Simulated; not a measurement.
## Single-point calculation of TaTi (part 1 of 2)

TaTi (2 atoms in the cell), computed with DFT, PBEsol, PAW with the program's default frozen-core files, scalar-relativistic, spin-polarised.

The structure derives from a Materials Project entry. It belongs to a series of runs on one base structure; here: free moments from the typed start, PAW files. Figures and captions count atoms from 1; the log counts them from 0 in places.

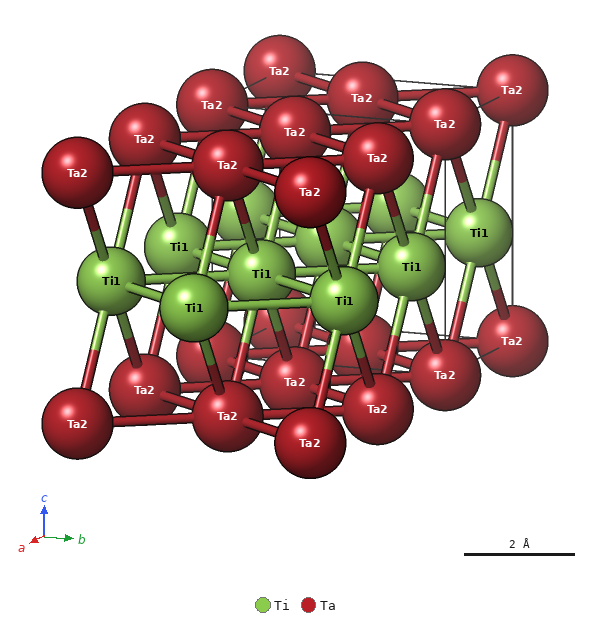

Figure 1. The input geometry (ball-and-stick view of the cell 2 times as large as that of the calculation, set on its symmetry axes, repeated 3 × 1 × 1, seen slightly off an axis; atoms are numbered from 1 in the order of the input).

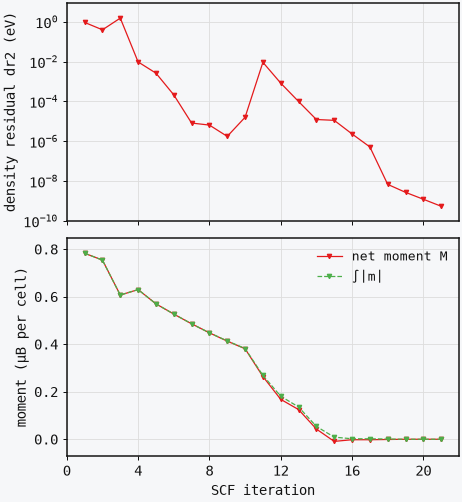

Figure 2. Convergence of the self-consistent field: density residual dr2 and magnetic moment against the SCF iteration. The residual falls unevenly and jumps up by a factor of two or more 3 times on the way down. The net moment goes from 0.8 to 0.0 μB per cell, and ∫|m| falls to zero.

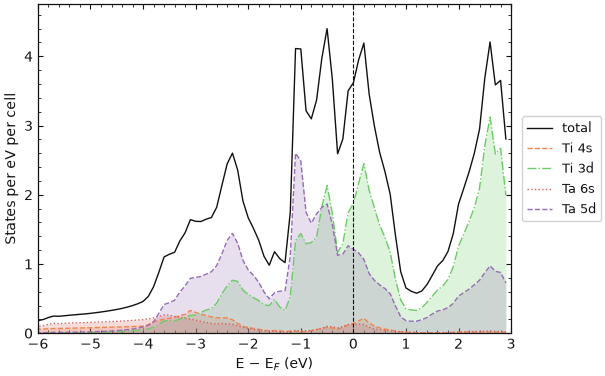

Figure 3. Density of states (projected on Löwdin-orthogonalised atomic shells), with energies from the Fermi level. There are states at the Fermi level: a metal at this level of theory.

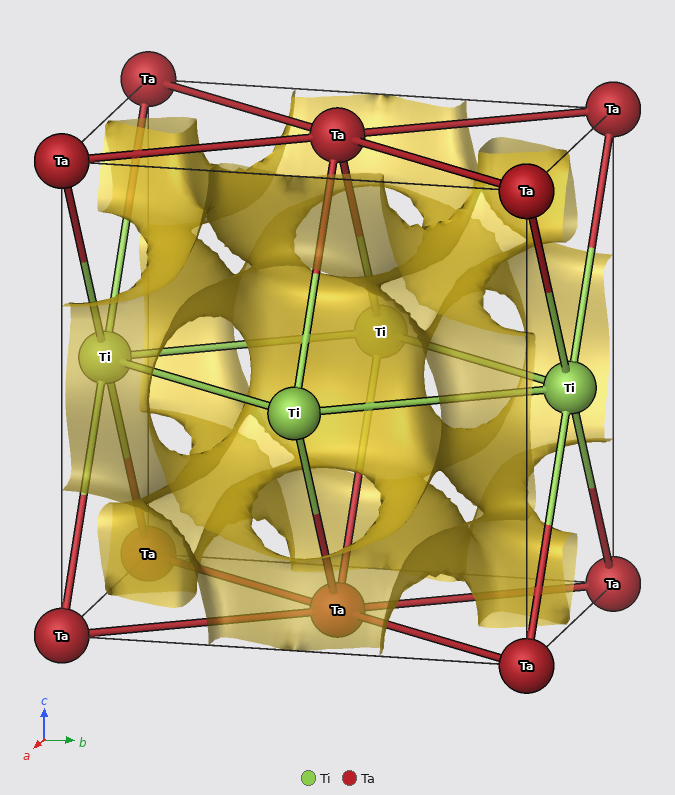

Figure 4. Isosurface of the ELF at 0.4 (yellow), seen slightly off an axis. Only the valence region is drawn (cores and ρ < 0.01 e/Å³ removed). Sticks mark near contacts. The outline is the cell set on symmetry axes. The ELF exceeds this value in one network that runs through the whole crystal, counted in one cell of 4 atoms. Profiles from the grid: Ti–Ti (2.82 Å): the ELF is about 0.15 at the midpoint; no localised pair between them. Ta–Ta (2.82 Å): the ELF is about 0.30 at the midpoint (no localised pair between them). The plotted fields are those of the smooth pseudo-waves, so they aren't physical inside the PAW spheres.

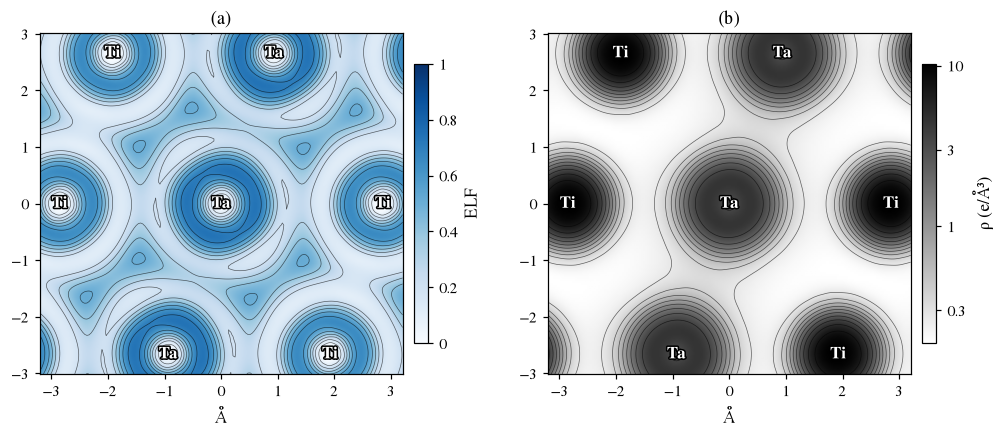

Figure 5. (a) ELF; (b) valence pseudo-density on the (111) plane of the conventional cell. Ti–Ti (2.82 Å): the density is about 0.19 e/Å³ at the midpoint; the ELF is about 0.15 at the midpoint; no shared electron pair. Ta–Ta (2.82 Å): ρ at the midpoint is about 0.33 e/Å³; the ELF is about 0.30 at the midpoint (no shared electron pair). Ta–Ti (2.86 Å): ρ is about 0.25 e/Å³ halfway; the ELF is about 0.25 at the midpoint; no localised pair between them. Away from the nuclei the density in this plane falls to 0.19 e/Å³ at its lowest. The strong features right at Ti and Ta lie inside the PAW spheres (semicore, d or f shells) and say nothing about bonding.

The input that produced these results follows, with the program's output.

The input
```yaml
crystal:
  lattice:
    - [1.632875675, -2.29749265, 0.0]
    - [1.632875675, 2.29749265, 0.0]
    - [0.0, 0.0, 4.68412869]
  atoms:
    - { symbol: Ti, position: [0.5, 0.5, 0.5], spin: 1.0 }
    - { symbol: Ta, position: [0.0, 0.0, 0.0], spin: 0.6 }
magnetization:
  spin_polarized: true
kpoints:
  mp_grid: { grid: [12, 12, 7] }
scf:
  occupations: { method: fermi_dirac, width: 0.05 }
  lower_state_search: "off"
hamiltonian:
  xc: pbesol
  pseudopotentials: { kind: paw }
output:
  forces: true
  stress: true
  eigenvalues: true
  populations: true
  dos: { projected: true, de: 0.1, e_range: [-8, 5] }
  write_density: true
  write_potential: true
  elf: true
  volumetric_format: npy
```

Launched with:
```bash
dft run input.yaml --threads 1 --pin off --max-ram 3072MiB --backend cpu --events-out ev --progress --plain --runs-dir out
```

Log
```
Engine: dft, aarch64-unknown-linux-gnu
Pseudopotentials: kind: paw
Pseudopotential: Ti, paw, valence charge 12, recommended cutoff 420 eV (normal), Ti.paw
Pseudopotential: Ta, paw, valence charge 13, recommended cutoff 420 eV (normal), Ta.paw
Functional definition: PBEsol
  exchange = pbesol_x
  correlation = pbesol_c
Crystal: 2 atoms, lattice volume = 35.145 Å³
Basis set: ecut = 420 eV, 677 PW (Γ), exchange–correlation on 40×40×64 points (8 copies of the dense FFT grid, shifted against one another)
Bands: 18, of which v1, the nominal top of the filled ones, is band 13 counted from 1 (12 counted from 0)
Symmetry: 8 space group operations
Space group: Cmmm (ITA 65), of the structure as read, at distance tolerance 3.3e-5 Å
Magnetic group: BNS 65.481 (UNI 579), of the structure as read, at distance tolerance 3.3e-5 Å
k-points: 172 of 1008
Non-local potential: Ti, projectors of the file, l = 0: 3, l = 1: 2, l = 2: 3, l = 3: 1
Non-local potential: Ta, projectors of the file, l = 0: 3, l = 1: 2, l = 2: 2, l = 3: 1
PAW form: soft (Blöchl's): semilocal exchange-correlation on the pseudo side does not see the compensation charge
PAW frozen core: Ti, regenerated for the run's functional, and the local potential with it (the file was generated under x = pbe(κ = 0.804, μ = 0.2195149727645171), c = pbe(β = 0.06672455060314922))
PAW frozen core: Ta, regenerated for the run's functional, and the local potential with it (the file was generated under x = pbe(κ = 0.804, μ = 0.2195149727645171), c = pbe(β = 0.06672455060314922))
PAW one-centre angular grid: Ti, 590 points (default); XC on 64 Gauss nodes
PAW one-centre angular grid: Ta, 590 points (default); XC on 64 Gauss nodes
Initial density: superposition of atomic densities (chi_scale 0.1, normalization cell)
Starting moments: Σ|m| = 1.6 μB on 2 of 2 sites
Initial wavefunctions: pseudopotential atomic-orbital guess
Functional: x = pbesol(κ = 0.804, μ = 0.12345679012345678), c = pbesol(β = 0.046)
```

Time and hardware: the run behind this (2 atoms in its input) took 24 s of wall time on one thread of Arm Neoverse V2, with a peak memory of 0.44 GiB. The host was shared, and the program was a development build.
